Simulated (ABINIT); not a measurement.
**Geometry relaxation, with input and output: TaF3 (part 1 of 3)**

- system: TaF3 (4 atoms in the cell)
- method: Kohn-Sham DFT of a periodic cell, PBEsol, PseudoDojo NC SR PBEsol v0.4.1 standard, no spin polarisation (ABINIT 10.8.3)

The structure derives from an entry of the Crystallography Open Database.

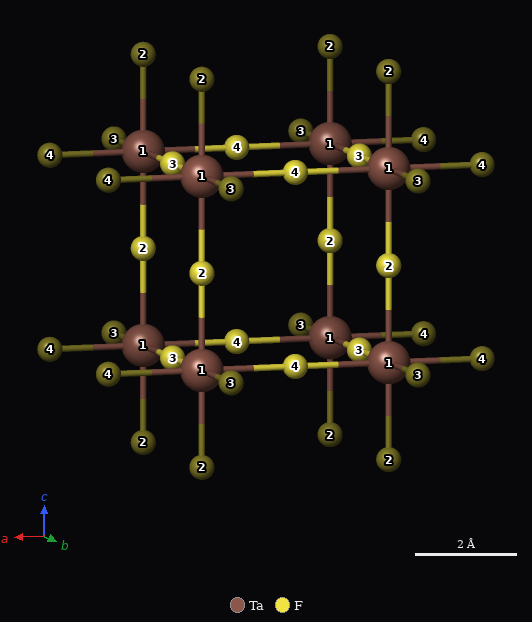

Fig. 1: The input geometry (ball-and-stick view of the cell of the calculation, seen at an oblique angle; neighbours outside the cell are drawn fainter; atoms are numbered from 1 in the order of the input). Near neighbours in the crystal (not all of them lie inside the picture): Ta has 6 F at 1.95 Å; F has 2 Ta at 1.95 Å.

Summary

```tsv
quantity	value
outcome	converged
space group (tolerance 0.01 Å)	Pm-3m (221)
electrons treated	34
free energy	−3778.3767 eV
Fermi energy	5.933 eV
gap on the k-point mesh	none (metallic)
pressure	0.00 GPa
final volume	67.23 Å³
largest force (length of the vector) at the end	under 0.001 eV/Å
final cell	a = 4.066 Å, b = 4.066 Å, c = 4.066 Å, α = 90.00°, β = 90.00°, γ = 90.00°
hardware	1 thread of Arm Neoverse V1, 24 GiB of memory available, shared host
wall time	4.8 min
peak memory	0.11 GiB
```

Remarks

Spin–orbit coupling is left out, which matters for Ta.

The input
```
# Pseudopotentials
pp_dirpath "./"
pseudos "Ta.upf, F.upf"

# Structure
acell 3.9012 3.9012 3.9012 Angstrom
rprim
     1.0000000000     0.0000000000     0.0000000000
     0.0000000000     1.0000000000     0.0000000000
     0.0000000000     0.0000000000     1.0000000000
ntypat 2
znucl 73 9
natom 4
typat 1 2 2 2
chkprim 0
chksymtnons 0
tolsym 1.0e-6
xred
            0.0            0.0            0.0
            0.0            0.0            1/2
            0.0            1/2            0.0
            1/2            0.0            0.0

# Plane-wave basis
ecut 42.0
ecutsm 0.5

# k points
kptopt 1
ngkpt 5 5 5
nshiftk 1
shiftk 0.0 0.0 0.0

# Exchange and correlation
ixc -116133

# Bands and occupations
nband 21
occopt 3
tsmear 0.00183747

# SCF cycle
nstep 80
tolvrs 1.0e-12

# Output
iomode 3
prteig 0
prtebands 0
prtwf 0
prtden 0

# Relaxation
ionmov 2
optcell 2
ntime 50
tolmxf 2.0e-5
dilatmx 1.08
```

Launched with:
```bash
abinit run.abi > log 2>&1
```

Output
```
.Version 10.8.3 of ABINIT
 Symmetries : space group Pm -3 m (#221); Bravais cP (primitive cubic)
================================================================================
 Values of the parameters that define the memory need of the present run
     intxc =       0    ionmov =       2      iscf =       7    lmnmax =       8
     lnmax =       8     mgfft =      48  mpssoang =       4    mqgrid =    3001
     natom =       4  nloc_mem =       1    nspden =       1   nspinor =       1
    nsppol =       1      nsym =      48    n1xccc =    2501    ntypat =       2
    occopt =       3   xclevel =       2
       mpw =        6583          nfft =      110592          nkpt =          10
================================================================================
================================================================================

--------------------------------------------------------------------------------
------------- Echo of variables that govern the present computation ------------
--------------------------------------------------------------------------------
 -outvars: echo values of preprocessed input variables --------
            acell      7.3721995624E+00  7.3721995624E+00  7.3721995624E+00 Bohr
              amu      1.80947900E+02  1.89984032E+01
          chkprim           0
      chksymtnons           0
          dilatmx      1.08000000E+00
             ecut      4.20000000E+01 Hartree
           ecutsm      5.00000000E-01 Hartree
           ionmov           2
              ixc     -116133
         kptrlatt        5    0    0      0    5    0      0    0    5
          kptrlen      3.68609978E+01
            natom           4
            nband          21
            ngfft          48      48      48
             nkpt          10
            nstep          80
             nsym          48
            ntime          50
           ntypat           2
           occopt           3
          optcell           2
           prtden           0
        prtebands           0
           prteig           0
            prtwf           0
          spgroup         221
           tolmxf      2.00000000E-05
           tolsym      1.00000000E-06
           tolvrs      1.00000000E-12
           tsmear      1.83747000E-03 Hartree
            typat      1  2  2  2
           xangst      0.0000000000E+00  0.0000000000E+00  0.0000000000E+00
                       0.0000000000E+00  0.0000000000E+00  1.9506000000E+00
                       0.0000000000E+00  1.9506000000E+00  0.0000000000E+00
                       1.9506000000E+00  0.0000000000E+00  0.0000000000E+00
            xcart      0.0000000000E+00  0.0000000000E+00  0.0000000000E+00
                       0.0000000000E+00  0.0000000000E+00  3.6860997812E+00
                       0.0000000000E+00  3.6860997812E+00  0.0000000000E+00
                       3.6860997812E+00  0.0000000000E+00  0.0000000000E+00
             xred      0.0000000000E+00  0.0000000000E+00  0.0000000000E+00
                       0.0000000000E+00  0.0000000000E+00  5.0000000000E-01
                       0.0000000000E+00  5.0000000000E-01  0.0000000000E+00
                       5.0000000000E-01  0.0000000000E+00  0.0000000000E+00
            znucl       73.00000    9.00000

================================================================================

 chkinp: Checking input parameters for consistency.

================================================================================
== DATASET  1 ==================================================================

--- !DatasetInfo
iteration_state: {dtset: 1, }
dimensions: {natom: 4, nkpt: 10, mband: 21, nsppol: 1, nspinor: 1, nspden: 1, mpw: 6583, }
cutoff_energies: {ecut:  42.0, pawecutdg:  -1.0, }
electrons: {nelect:   3.40000000E+01, charge:   0.00000000E+00, occopt:   3.00000000E+00, tsmear:   1.83747000E-03, }
meta: {optdriver: 0, ionmov: 2, optcell: 2, iscf: 7, paral_kgb: 0, }
...

 Real(R)+Recip(G) space primitive vectors, cartesian coordinates (Bohr,Bohr^-1):
 R(1)=  7.3721996  0.0000000  0.0000000  G(1)=  0.1356447  0.0000000  0.0000000
 R(2)=  0.0000000  7.3721996  0.0000000  G(2)=  0.0000000  0.1356447  0.0000000
 R(3)=  0.0000000  0.0000000  7.3721996  G(3)=  0.0000000  0.0000000  0.1356447
 Unit cell volume ucvol=  4.0067408E+02 bohr^3
 Angles (23,13,12)=  9.00000000E+01  9.00000000E+01  9.00000000E+01 degrees

 getcut: wavevector=  0.0000  0.0000  0.0000  ngfft=  48  48  48
         ecut(hartree)=     48.989   => boxcut(ratio)=   2.06648

--- Pseudopotential description ------------------------------------------------
- pspini: atom type   1  psp file is ./Ta.upf
  73.00000  13.00000  180301                  znucl, zion, pspdat
12 -116133 3 -1 1432                          pspcod,pspxc,lmax,lloc,mmax
     nproj     2     2     2     2

- pspini: atom type   2  psp file is ./F.upf
   9.00000   7.00000  180301                  znucl, zion, pspdat
12 -116133 2 -1 832                           pspcod,pspxc,lmax,lloc,mmax
     nproj     2     2     1     0

   1.23768628E+03                                ecore*ucvol(ha*bohr**3)
--------------------------------------------------------------------------------

================================================================================

=== [ionmov= 2] Broyden-Fletcher-Goldfarb-Shanno method (forces)
================================================================================

--- Iteration: ( 1/50) Internal Cycle: (1/1)
--------------------------------------------------------------------------------

---SELF-CONSISTENT-FIELD CONVERGENCE--------------------------------------------

--- !BeginCycle
iteration_state: {dtset: 1, itime: 1, icycle: 1, }
solver: {iscf: 7, nstep: 80, nline: 4, wfoptalg: 0, }
tolerances: {tolvrs: 1.00E-12, }
...

     iter   Etot(hartree)      deltaE(h)  residm     vres2
 ETOT  1  -138.61601494663    -1.386E+02 1.967E-01 2.684E+02
 ETOT  2  -138.72356172909    -1.075E-01 1.067E-02 3.992E+02
 ETOT  3  -138.83720838742    -1.136E-01 3.282E-03 6.049E+00
 ETOT  4  -138.83736197433    -1.536E-04 2.811E-03 2.147E+00
 ETOT  5  -138.83737791789    -1.594E-05 1.005E-03 1.963E-01
 ETOT  6  -138.83738297518    -5.057E-06 1.162E-03 2.846E-02
 ETOT  7  -138.83738363301    -6.578E-07 3.226E-04 9.867E-04
 ETOT  8  -138.83738364851    -1.550E-08 3.595E-04 6.366E-06
 ETOT  9  -138.83738364874    -2.324E-10 9.164E-05 4.147E-07
 ETOT 10  -138.83738364876    -1.532E-11 1.011E-04 2.109E-08
 ETOT 11  -138.83738364876    -5.684E-14 2.515E-05 2.198E-10
 ETOT 12  -138.83738364878    -2.029E-11 2.774E-05 1.885E-11
 ETOT 13  -138.83738364876     1.882E-11 1.020E-05 7.304E-13

 At SCF step   13       vres2   =  7.30E-13 < tolvrs=  1.00E-12 =>converged.

 Cartesian components of stress tensor (hartree/bohr^3)
  sigma(1 1)= -6.52774504E-04  sigma(3 2)=  0.00000000E+00
  sigma(2 2)= -6.52774504E-04  sigma(3 1)=  0.00000000E+00
  sigma(3 3)= -6.52774504E-04  sigma(2 1)=  0.00000000E+00

--- !ResultsGS
iteration_state: {dtset: 1, itime: 1, icycle: 1, }
comment   : Summary of ground state results
lattice_vectors:
- [  7.3721996,   0.0000000,   0.0000000, ]
- [  0.0000000,   7.3721996,   0.0000000, ]
- [  0.0000000,   0.0000000,   7.3721996, ]
lattice_lengths: [   7.37220,    7.37220,    7.37220, ]
lattice_angles: [ 90.000,  90.000,  90.000, ] # degrees, (23, 13, 12)
lattice_volume:   4.0067408E+02
convergence: {deltae:  1.882E-11, res2:  7.304E-13, residm:  1.020E-05, diffor: null, }
etotal    :  -1.38837384E+02
entropy   :   0.00000000E+00
fermie    :   2.77345493E-01
cartesian_stress_tensor: # hartree/bohr^3
- [ -6.52774504E-04,   0.00000000E+00,   0.00000000E+00, ]
- [  0.00000000E+00,  -6.52774504E-04,   0.00000000E+00, ]
- [  0.00000000E+00,   0.00000000E+00,  -6.52774504E-04, ]
pressure_GPa:   1.9205E+01
xred      :
- [  0.0000E+00,   0.0000E+00,   0.0000E+00, Ta]
- [  0.0000E+00,   0.0000E+00,   5.0000E-01,  F]
- [  0.0000E+00,   5.0000E-01,   0.0000E+00,  F]
- [  5.0000E-01,   0.0000E+00,   0.0000E+00,  F]
cartesian_forces: # hartree/bohr
- [ -0.00000000E+00,  -0.00000000E+00,  -0.00000000E+00, ]
- [ -0.00000000E+00,  -0.00000000E+00,  -0.00000000E+00, ]
- [ -0.00000000E+00,  -0.00000000E+00,  -0.00000000E+00, ]
- [ -0.00000000E+00,  -0.00000000E+00,  -0.00000000E+00, ]
force_length_stats: {min:   0.00000000E+00, max:   0.00000000E+00, mean:   0.00000000E+00, }
...

 Integrated electronic density in atomic spheres:
 ------------------------------------------------
 Atom  Sphere_radius  Integrated_density
    1        2.00000          9.39609431
    2        2.00000          7.21433432
    3        2.00000          7.21433432
    4        2.00000          7.21433432

---OUTPUT-----------------------------------------------------------------------

 Cartesian coordinates (xcart) [bohr]
  0.00000000000000E+00  0.00000000000000E+00  0.00000000000000E+00
  0.00000000000000E+00  0.00000000000000E+00  3.68609978119572E+00
  0.00000000000000E+00  3.68609978119572E+00  0.00000000000000E+00
  3.68609978119572E+00  0.00000000000000E+00  0.00000000000000E+00
 Reduced coordinates (xred)
  0.00000000000000E+00  0.00000000000000E+00  0.00000000000000E+00
  0.00000000000000E+00  0.00000000000000E+00  5.00000000000000E-01
  0.00000000000000E+00  5.00000000000000E-01  0.00000000000000E+00
  5.00000000000000E-01  0.00000000000000E+00  0.00000000000000E+00
 Cartesian forces (fcart) [Ha/bohr]; max,rms= 0.00000E+00 0.00000E+00 (free atoms)
 -0.00000000000000E+00 -0.00000000000000E+00 -0.00000000000000E+00
 -0.00000000000000E+00 -0.00000000000000E+00 -0.00000000000000E+00
 -0.00000000000000E+00 -0.00000000000000E+00 -0.00000000000000E+00
 -0.00000000000000E+00 -0.00000000000000E+00 -0.00000000000000E+00
 Gradient of E wrt nuclear positions in reduced coordinates (gred)
  0.00000000000000E+00  0.00000000000000E+00  0.00000000000000E+00
  0.00000000000000E+00  0.00000000000000E+00  0.00000000000000E+00
  0.00000000000000E+00  0.00000000000000E+00  0.00000000000000E+00
  0.00000000000000E+00  0.00000000000000E+00  0.00000000000000E+00
 Scale of Primitive Cell (acell) [bohr]
  7.37219956239144E+00  7.37219956239144E+00  7.37219956239144E+00
 Real space primitive translations (rprimd) [bohr]
  7.37219956239144E+00  0.00000000000000E+00  0.00000000000000E+00
  0.00000000000000E+00  7.37219956239144E+00  0.00000000000000E+00
  0.00000000000000E+00  0.00000000000000E+00  7.37219956239144E+00
 Unitary Cell Volume (ucvol) [Bohr^3]=  4.00674080211852E+02
 Angles (23,13,12)= [degrees]
  9.00000000000000E+01  9.00000000000000E+01  9.00000000000000E+01
 Lengths [Bohr]
  7.37219956239144E+00  7.37219956239144E+00  7.37219956239144E+00
 Stress tensor in cartesian coordinates (strten) [Ha/bohr^3]
 -6.52774503824507E-04  0.00000000000000E+00  0.00000000000000E+00
  0.00000000000000E+00 -6.52774503824519E-04  0.00000000000000E+00
  0.00000000000000E+00  0.00000000000000E+00 -6.52774503824514E-04
 Total energy (etotal) [Ha]= -1.38837383648761E+02

--- Iteration: ( 2/50) Internal Cycle: (1/1)
--------------------------------------------------------------------------------

---SELF-CONSISTENT-FIELD CONVERGENCE--------------------------------------------

--- !BeginCycle
iteration_state: {dtset: 1, itime: 2, icycle: 1, }
solver: {iscf: 7, nstep: 80, nline: 4, wfoptalg: 0, }
tolerances: {tolvrs: 1.00E-12, }
...

     iter   Etot(hartree)      deltaE(h)  residm     vres2
 ETOT  1  -138.47762143112    -1.385E+02 8.010E-02 3.163E+03
 ETOT  2  -138.77646656025    -2.988E-01 9.024E-03 2.394E+02
 ETOT  3  -138.82029153511    -4.382E-02 3.420E-03 1.325E+02
 ETOT  4  -138.84852888708    -2.824E-02 6.200E-04 8.976E+00
 ETOT  5  -138.84859587158    -6.698E-05 4.327E-04 1.946E+00
 ETOT  6  -138.84861443292    -1.856E-05 3.358E-04 6.621E-01
 ETOT  7  -138.84865092368    -3.649E-05 2.102E-03 9.602E-03
 ETOT  8  -138.84865130136    -3.777E-07 1.150E-03 2.890E-03
 ETOT  9  -138.84865149094    -1.896E-07 3.311E-03 7.489E-05
 ETOT 10  -138.84865149588    -4.935E-09 1.082E-03 7.998E-08
 ETOT 11  -138.84865149590    -2.169E-11 1.616E-03 1.525E-09
 ETOT 12  -138.84865149590    -4.320E-12 4.025E-04 8.749E-11
 ETOT 13  -138.84865149589     1.046E-11 4.607E-04 7.847E-12
 ETOT 14  -138.84865149591    -1.614E-11 1.081E-04 5.296E-13

 At SCF step   14       vres2   =  5.30E-13 < tolvrs=  1.00E-12 =>converged.
```
